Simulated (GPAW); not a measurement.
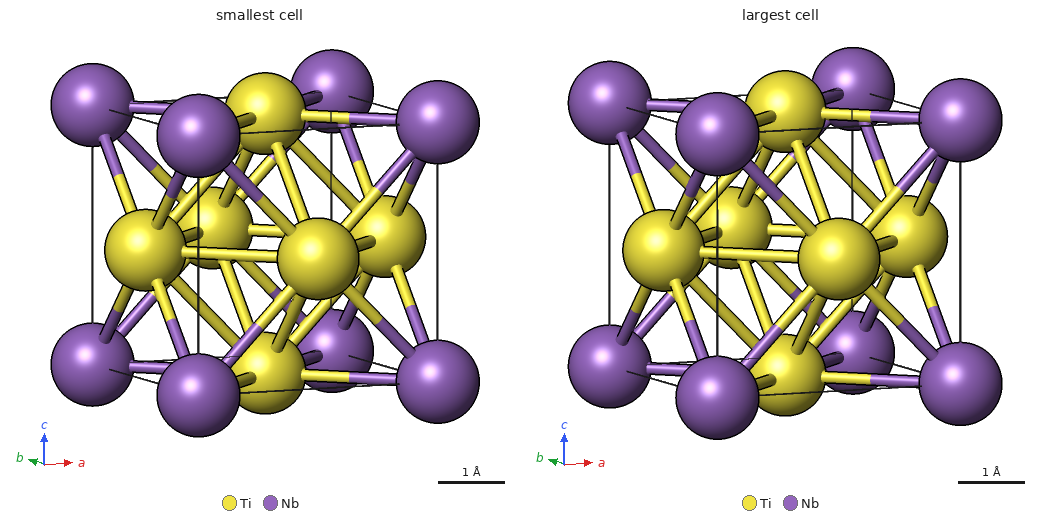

Ti₃Nb, Cu₃Au (L1₂) type, space group Pm-3m (No. 221), relaxed (cell and atoms, zero pressure) with five choices of dispersion term on top of PBEsol; the smallest and the largest of the relaxed conventional cells are drawn to one scale (sticks follow a distance rule). The start was a structure listed in the Materials Project. It needn't be the stable form of this composition.

Alike in all runs: GPAW 26.7.0; functional PBEsol; potentials PAW data sets generated in the run's folder for this functional; cutoff 600 eV; k mesh 7 × 7 × 7 on the run's cell of 4 atoms; occupations fermi-dirac, width 0.05 eV; no spin polarisation; no spin-orbit coupling. All runs are metallic.

| level | volume (Å³/atom) | a (Å) |
| --- | --- | --- |
| D3(BJ) | 16.08 | 4.007 |
| D4 | 16.72 | 4.059 |
| D3(BJ)-ATM | 16.26 | 4.021 |
| D3 | ? | ? |
| none | 16.86 | 4.070 |

What does D3 give?

Answer. Volume 16.26 Å³/atom; a 4.022 Å. That is level with D3(BJ)-ATM in volume.

Order the levels by the relaxed volume, smallest first.

Answer. D3(BJ) (16.08 Å³/atom), D3(BJ)-ATM and D3 (16.26 Å³/atom), D4 (16.72 Å³/atom), none (16.86 Å³/atom). Rows within a few tenths of a per cent can't be told apart.

Caveat: later steps reuse the first step's grids; pairwise dispersion terms can overbind metals strongly.

Time and hardware: 5 timed runs behind this (inputs of 4 atoms) took 2.2 to 2.8 min of wall time each (median 2.7 min), on one thread of Arm Neoverse V1. Among them: PBEsol cell relaxation, 2.2 min; PBEsol+D4 cell relaxation, 2.7 min; PBEsol+D3(BJ) cell relaxation, 2.8 min; PBEsol+D3 cell relaxation, 2.8 min. The times give a sense of scale, and aren't a controlled comparison. The hosts were shared, so the times are rough.
